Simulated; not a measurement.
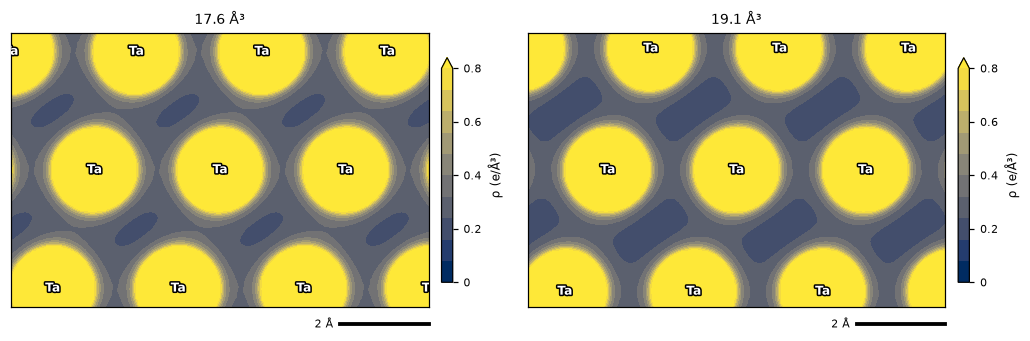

Ta. The valence electron density of cells scaled evenly to different volumes (given per atom above each panel), on the (011̄) plane of each (indices in the axes of the cell below), at one length scale and on one colour scale.

Method: Kohn-Sham DFT of a periodic cell, PBEsol, built-in PAW.

The density is the valence pseudo-density of a PAW calculation; it isn't the true density close to the nuclei.

The largest cell:

```
Ta
1.0
    -1.68367    1.68367    1.68367
     1.68367   -1.68367    1.68367
     1.68367    1.68367   -1.68367
Ta
1
Direct
  0.00000 0.00000 0.00000
```

| volume (Å³/atom) | Ta–Ta contact in the plane (Å) | ρ at its midpoint (e/Å³) | pressure (GPa) | 
| --- | --- | --- | --- |
| 17.65 | 2.841 | 0.316 | −0.2 | 
| 18.37 | 2.879 | ? | ? | 
| 19.09 | 2.916 | 0.284 | −14.2 | 

Q: Estimate the missing row, and compare with the calculation.

A: Over the known rows ln ρ falls by 1.42 per Å of Ta–Ta distance (the line through the two), which gives 0.299 e/Å³ at 2.879 Å; the calculation gives 0.300 e/Å³. For the pressure, a straight line in volume between the neighbouring rows gives −7.2 GPa; the calculation gives −8.0, lower because pressure rises ever faster on compression.

Time and hardware: 3 timed runs behind this (PBEsol single point) took 1.9 to 2.4 s of wall time each, on one thread of Intel Xeon at 2.3 GHz. Launch command: `dft run input.yaml --threads 1 --pin off --max-ram 3584MiB --backend cpu --events-out ev --progress --plain --runs-dir out`. The hosts were shared, so the times are rough. The program was a development build.
